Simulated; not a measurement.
## Mending a single-point calculation on HgPt

System: HgPt (P-1, 2 atoms in the cell).
Method of run A: DFT, LDA, plane waves, PAW.

The structure derives from an entry of the Crystallography Open Database. Text and figures count atoms from 1; the logs count them from 0 in places.

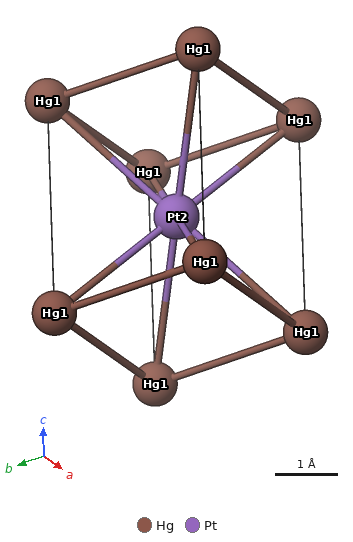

Figure 1. The structure (ball-and-stick view of the cell of the calculation, seen at an oblique angle; atoms are numbered from 1 in the order of the input). Near neighbours in the crystal (not all of them lie inside the picture): Hg has 4 Hg at 2.95 Å and 8 Pt at 2.76 to 2.92 Å; Pt has 8 Hg at 2.76 to 2.92 Å and 4 Pt at 2.95 Å.

**The input, run A**
```yaml
crystal:
  lattice:
    - [2.9530327873, 0.0, -0.0786983238]
    - [0.0, 2.9530327873, -0.0394229877]
    - [-0.1022990661, -0.0512454984, 3.838614111]
  atoms:
    - { symbol: Hg, position: [0.0, 0.0, 0.0] }
    - { symbol: Pt, position: [0.5, 0.5, 0.5] }
basis:
  ecutwfc: 420
  ENCUT: 400
kpoints:
  mp_grid: { grid: [16, 16, 12] }
hamiltonian:
  xc: lda
scf:
  occupations: { method: gaussian, width: 0.15 }
  max_iter: 75
output:
  forces: true
  eigenvalues: true
  stress: true
```

Launched with:
```bash
dft run input.yaml --threads 1 --pin off --max-ram 2048MiB --backend cpu --events-out ev --progress --plain --runs-dir out
```

Hardware: 1 thread of Arm Neoverse V2, 24 GiB of memory available, shared host.

**Output (run A)**
```
Error: YAML parse error: error: line 11 column 3: unknown field `ENCUT`, expected one of ecutwfc, ecutrho_ratio, smooth_cutoff_half_width, xc_grid, low_memory, fft_grid_basis, precision, gaussian, splines
  --> <input>:11:3
   |
 9 | basis:
10 |   ecutwfc: 420
11 |   ENCUT: 400
   |   ^ unknown field `ENCUT`, expected one of ecutwfc, ecutrho_ratio, smooth_cutoff_half_width, xc_grid, low_memory, fft_grid_basis, precision, gaussian, splines
12 | kpoints:
13 |   mp_grid: { grid: [16, 16, 12] }
   |
```

Diagnose this run and give a change of the input that cures it.

Answer. This input holds a deliberate fault: a keyword of another program (`basis.ENCUT`). The program refused the input: “YAML parse error: error: line 11 column 3: unknown field `ENCUT`, expected one of ecutwfc, ecutrho_ratio, smooth_cutoff_half_width, xc_grid, low_memory, fft_grid_basis, precision, gaussian, splines --> <input>:11:3 | 9 | basis: 10 | ecutwfc: 420 11 | ENCUT: 400 | ^ unknown field `ENCUT`, expected one of ecutwfc, …”

A run of the same system that converges differs from this input as follows (lines with − go, lines with + come):
```diff
-  ENCUT: 400
-  max_iter: 75
```

**Output, shortened to warnings, some set-up lines, iterations and results (run B)**
```
Basis set: ecut = 420 eV, 637 PW (Γ)
Symmetry: 2 space group operations
k-points: 1540 of 3072
Initial density: superposition of atomic densities (neutral atoms: chi_scale 0, normalization atom), corrected by the library's trained network
[...]
SCF iter   1: F=—  HF=-25767.507465 eV  |F-HF|=—  |Δ(HF+E_count)|=         —  Δρ=1.01e-2  dr2=3.38e-2  ethr=1.77e-3  ⟨swp⟩=5.0  Hψ=131362  notcnv=0
SCF iter   2: F=—  HF=-25767.501453 eV  |F-HF|=—  |Δ(HF+E_count)|=   6.01e-3  Δρ=4.03e-3  dr2=4.51e-3  ethr=8.90e-5  ⟨swp⟩=1.2  Hψ=48147  notcnv=0
SCF iter   3: F=—  HF=-25767.500446 eV  |F-HF|=—  |Δ(HF+E_count)|=   1.01e-3  Δρ=1.27e-3  dr2=5.46e-4  ethr=1.19e-5  ⟨swp⟩=2.4  Hψ=47233  notcnv=0
SCF iter   4: F=—  HF=-25767.500275 eV  |F-HF|=—  |Δ(HF+E_count)|=   1.71e-4  Δρ=2.55e-4  dr2=4.74e-5  ethr=1.44e-6  ⟨swp⟩=2.5  Hψ=57203  notcnv=0
SCF iter   5: F=—  HF=-25767.500261 eV  |F-HF|=—  |Δ(HF+E_count)|=   1.36e-5  Δρ=7.49e-5  dr2=3.28e-6  ethr=1.25e-7  ⟨swp⟩=2.4  Hψ=49062  notcnv=0
SCF iter   6: F=—  HF=-25767.500260 eV  |F-HF|=—  |Δ(HF+E_count)|=   1.17e-6  Δρ=2.16e-5  dr2=2.18e-7  ethr=8.63e-9  ⟨swp⟩=2.0  Hψ=48070  notcnv=0
SCF iter   7: F=-25767.500260 eV  HF=-25767.500260 eV  |F-HF|=5.28e-9  |Δ(HF+E_count)|=   5.35e-8  Δρ=6.59e-6  dr2=1.29e-8  ethr=2.63e-10  ⟨swp⟩=4.9  Hψ=129963  notcnv=0
SCF 1 converged in 7 iterations: F = -25767.500260 eV  dr2 = 1.29e-8
SCF converged after 7 iterations
Free energy (F): -25767.500260 eV
Harris-Foulkes:  -25767.500260 eV  (|F-HF|=5.28e-9)
Internal energy: -25767.494802 eV  (E = F + TS)
E sigma→0 (E₀):  -25767.497531 eV
Entropy (-TS):   -0.005458 eV (-2.729 meV/atom)
Fermi energy:    21.262205 eV
--- Per-component energies (eV) ---
  E_band       = -429.252981
  E_kinetic    = 1245.515607
  E_local      = -3568.094428  (includes V_loc(G=0)·N_el)
  E_nonlocal   = 287.804781
  E_hartree    = 1456.280245
  E_xc         = -480.820900
  E_vxc        = -566.690522  (∫ρ·V_xc dr)
  E_paw        = -18832.133552  (= ΣΔE_a)
  E_vpaw       = -740.350310  (= ΣTr[D̂ρ^β])
  E_aug_tail   = 0.001031  (compensation charges beyond the density's cutoff)
  E_ewald      = -5877.087549
  E_core_change = 1.039962  (= ΣΔE_core)
  E_smearing   = -0.005458  (= −TS)
  E_closure    = -0.000000  (closes the sum)
  Σ components = -25767.500260   (vs F -25767.500260, Δ=0.00e0)
--- Forces (eV/Å), atoms counted from 1 ---
  atom   1  Hg     0.00000000     0.00000000     0.00000000
  atom   2  Pt     0.00000000     0.00000000     0.00000000
  max |Σ_I F_I| component: 0.00e0 eV/Å
--- Stress (GPa, compression-positive) ---
        0.457481       0.637507       2.784409
        0.637507       0.713770       1.572063
        2.784409       1.572063       1.278948
  P = ⅓ Tr σ = 0.8167 GPa (8.167 kbar)
```

**The two runs side by side**

```tsv
quantity	run A	run B
outcome	refused	converged
free energy per atom (eV)	–	−12883.7501
gap on the mesh (eV)	–	0.00
pressure (GPa)	–	0.82
volume per atom (Å³)	–	16.72
largest force (eV/Å)	–	0.000
SCF iterations	–	7
irreducible k-points	–	1540
plane waves at Γ	–	637
```

Notes on run B: Spin–orbit coupling is left out, which matters for Hg and Pt.
